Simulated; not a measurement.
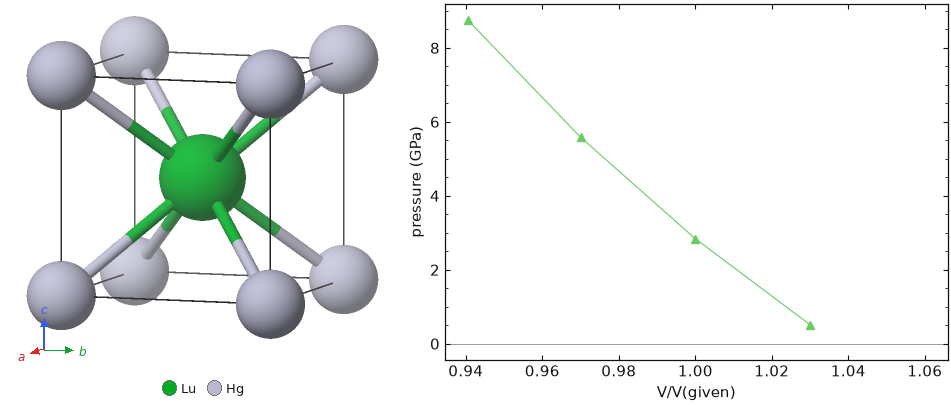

The picture above shows the pressure against V/V(given) for LuHg, space group Pm-3m (No. 221). The conventional cell is drawn beside the plot.

Cell as given: a = 3.610 Å, b = 3.610 Å, c = 3.610 Å, α = 90.00°, β = 90.00°, γ = 90.00°; 2 atoms.

How it was computed, with an electronic-structure code: periodic Kohn-Sham DFT of a crystal at fixed atoms, scaled to the stated factor times the given cell; pressure positive in compression. Level: PBE, no spin-orbit coupling.

- method: frozen-core PAW
- relativity: scalar
- k mesh: 10×10×10
- occupations: Fermi–Dirac
- smearing width: 0.05 eV
- wave cutoff: 420 eV
- PAW set: soft_2

V(given) is 23.52 Å³/atom.

The point at V/V(given) 1.060 is left out of the plot. What does the calculation give there?

```
V/V(given)  pressure (GPa)
     1.060            -1.5
```

Keep in mind: no spin-orbit coupling on heavy atoms.

Time and hardware: 5 timed runs behind this (inputs of 2 atoms) took 6.5 to 18 s of wall time each (median 7.7 s), on one thread (processor not recorded). The program was a development build.
